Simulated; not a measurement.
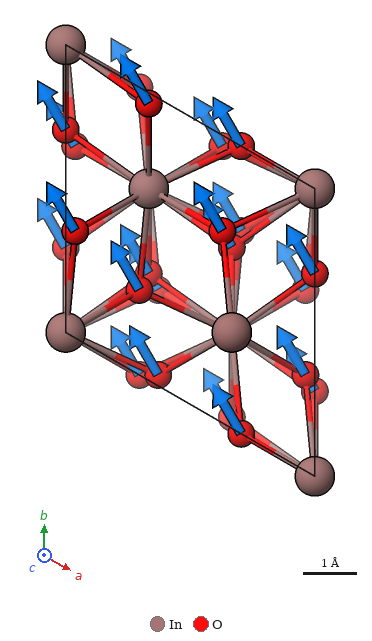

A scan of crystalline In$_{2}$O$_{3}$ (R-3c): the whole O sublattice is shifted rigidly, towards the nearest copy of atom 6 (O) at 2.796 Å, all else fixed. The picture shows the reference cell. The blue arrows give the direction of positive displacement. A ball-and-stick model of the conventional cell (3 times the calculation's cell), repeated 1 × 1 × 1 with one cell outlined, seen along the c axis. Lengths and directions refer to the drawn axes.

These are results of an electronic-structure code, DFT LDA, scalar-relativistic, plane waves, PAW, not measurements. (plane-wave cutoff 420 eV; k-point mesh 6 × 6 × 6; occupations gaussian; smearing width 0.05 eV; no spin polarisation). Energies (free energies at the smearing named) are counted from the relaxed crystal.

```
In O
1.0
     2.73089    1.57668    4.79072
    -2.73089    1.57668    4.79072
     0.00000   -3.15336    4.79072
In O
4 6
Direct
  0.35768 0.35768 0.35768
  0.14232 0.14232 0.14232
  0.64232 0.64232 0.64232
  0.85768 0.85768 0.85768
  0.54553 0.95447 0.25000
  0.25000 0.54553 0.95447
  0.95447 0.25000 0.54553
  0.45447 0.04553 0.75000
  0.75000 0.45447 0.04553
  0.04553 0.75000 0.45447
```

> Predict the energy profile (the displacement: −0.5000, −0.3750, −0.2500, −0.1250, 0.0000, 0.0625, 0.1250, 0.1875, 0.2500, 0.3125, 0.3750, 0.4375, 0.5000 Å).

```tsv
displacement (Å)	energy change (eV/cell)
−0.5000	6.66
−0.3750	3.47
−0.2500	1.45
−0.1250	0.35
0.0000	0.00
0.0625	0.09
0.1250	0.35
0.1875	0.79
0.2500	1.45
0.3125	2.33
0.3750	3.47
0.4375	4.90
0.5000	6.66
```

Points that are alike by symmetry were computed once.

Of the computed points the lowest is at the displacement 0.00 Å, 0.00 eV/cell. At the ends of the scan the energy is 6.66 eV/cell (−0.50 Å) and 6.66 eV/cell (0.50 Å). A fit over the points gives a curvature at zero of about 44 eV/Å² per cell. The well is symmetric. At the highest point the shortest interatomic distance is 1.72 Å, against 2.11 Å in the reference. The distortion takes the space group from R-3c to Cc.

As a plot (hollow markers are points alike by symmetry):

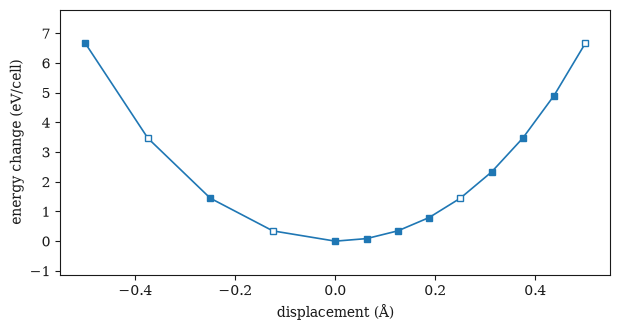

Run times: 9 of the runs behind this (LDA single point; inputs of 10 atoms) took 27 to 41 s of wall time each (median 41 s), on 2 threads of Intel Xeon at 2.5 GHz (Skylake/Cascade Lake). Launch command: `dft run input.yaml --threads 2 --pin off --max-ram 5120MiB --backend cpu --events-out ev --progress --plain --runs-dir out`. The hosts were shared with other jobs. The program was a development build.
